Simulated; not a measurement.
The structure in question:

```
Zr S
1.0
    -5.18506    0.00000    0.00199
     0.00000   -3.64972    0.00000
    -1.19093    0.00000   15.16983
Zr S
2 6
Direct
  0.77465 0.25000 0.59114
  0.31664 0.75000 0.40886
  0.14192 0.25000 0.30517
  0.94937 0.75000 0.69483
  0.80306 0.75000 0.46810
  0.28823 0.25000 0.53190
  0.55084 0.75000 0.69445
  0.54045 0.25000 0.30555
```

What does this file describe?

The material is ZrS₃. The cell has 8 atoms, namely 2 Zr, 6 S. Each Zr is bonded to eight S at 2.61 to 2.74 Å. S takes three kinds of site: two a cell with two Zr and one S in a trigonal pyramidal arrangement (2.62 Å to Zr, 2.07 Å to S); two a cell with four Zr at 2.61 to 2.74 Å; two a cell with two Zr and one S in a trigonal pyramidal arrangement (2.62 Å to Zr, 2.07 Å to S). Some metal-metal contacts may not be counted. The contacts within bonding distance build ZrS3 layers parallel to (001).

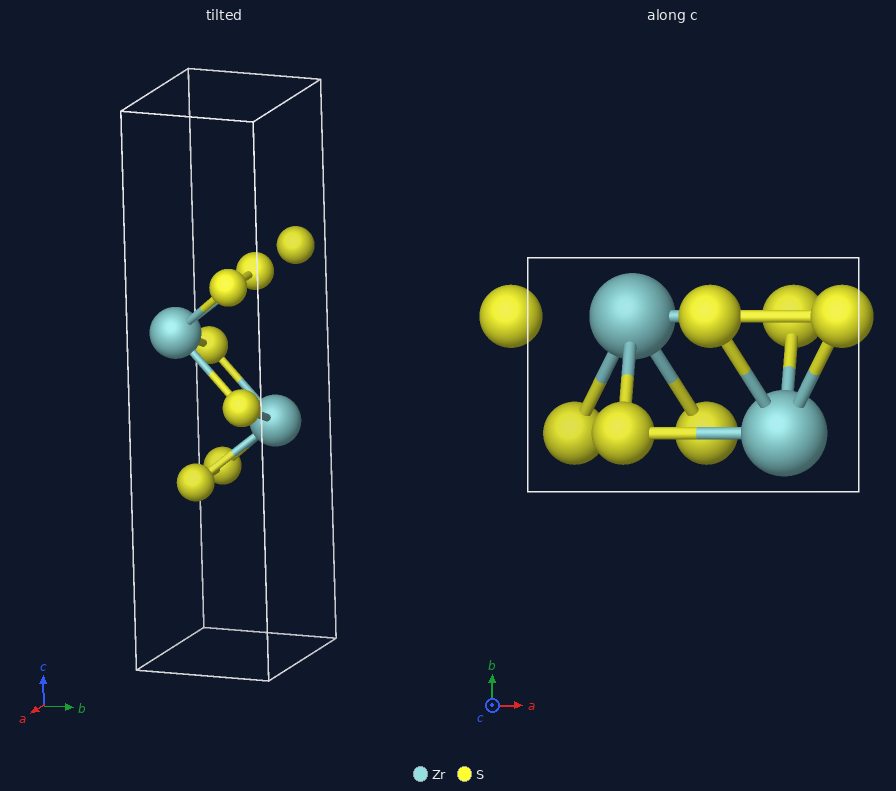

The figure gives a ball-and-stick picture of the atoms, viewed slightly off an axis and along the c axis. The simulation cell is outlined; an atom on or near a face, edge or corner is repeated at each equivalent position. Colours: zirconium light teal, sulfur yellow.

The initial geometry was a structure listed in the Materials Project. The crystal was then opened or pressed together across a cut. It was the input of a calculation with the program.

Time and hardware: the r2SCAN single point behind this (8 atoms in its input) needed 51 s (wall time) on 2 threads of Intel Xeon at 2.5 GHz (Skylake/Cascade Lake), with a peak memory of 1.2 GiB. The command was `dft run input.yaml --threads 2 --pin off --max-ram 5120MiB --backend cpu --events-out ev --progress --plain --runs-dir out`. The host was shared with other jobs. The program was a development build.
